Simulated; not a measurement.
System: SrO, space group Fm-3m (No. 225).

Starting cell:
```
CELL_PARAMETERS angstrom
0.00000 2.56980 2.56980
2.56980 0.00000 2.56980
2.56980 2.56980 0.00000
ATOMIC_POSITIONS crystal
Sr 0.00000 0.00000 0.00000
O 0.50000 0.50000 0.50000
```

Calculation: all atoms of one element of a crystal moved along a line, all else fixed, by plane-wave density functional theory with PAW datasets, free energies less that of the undisturbed cell; scalar-relativistic. Level: PBE, no spin polarisation.

- wave cutoff: 420 eV
- k mesh: 8×8×8
- occupations: Gaussian
- smearing width: 0.05 eV
- k shift: (0, 0, 0) (mesh steps)
- start: as given
- moved element: Sr
- direction: (0, 0, −1) (Cartesian unit vector)

The points at displacement −0.075, −0.025, 0.05 and 0.1 follow from computed ones by symmetry.

What does the calculation give for the energy change against displacement? The displacement takes the values −0.1000, −0.0750, −0.0500, −0.0250, 0.0000, 0.0125, 0.0250, 0.0375, 0.0500, 0.0625, 0.0750, 0.0875, 0.1000 Å.

The energy change is 0.0112 eV/cell at displacement −0.1000 Å and 0.0112 eV/cell at 0.1000 Å; the lowest computed point is at displacement 0.0000 Å (0.0000 eV/cell), in a single well. The harmonic force constant k (E = k x²/2 near the start) is 2.16 eV/Å².

```
displacement (Å)  energy change (eV/cell)
         -0.1000                   0.0112
         -0.0750                   0.0062
         -0.0500                   0.0027
         -0.0250                   0.0007
          0.0000                   0.0000
          0.0125                   0.0002
          0.0250                   0.0007
          0.0375                   0.0015
          0.0500                   0.0027
          0.0625                   0.0043
          0.0750                   0.0062
          0.0875                   0.0085
          0.1000                   0.0112
```

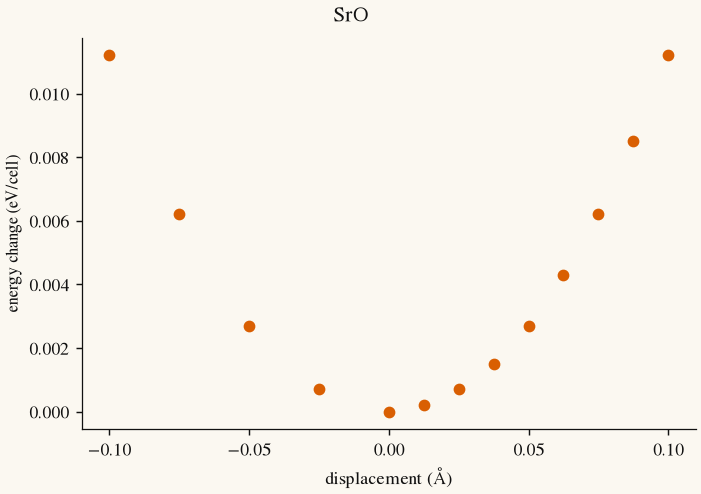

Limits of the calculation: reference crystal is not relaxed.

Time and hardware: 9 of the runs behind this (PBE single point; inputs of 2 atoms) took 0.99 to 3.3 s of wall time each (median 2.4 s), on one thread of Arm Neoverse V1. Launch command: `dft run input.yaml --threads 1 --pin off --max-ram 2560MiB --backend cpu --events-out ev --progress --plain --runs-dir out`. The hosts were shared with other jobs. The program was a development build.
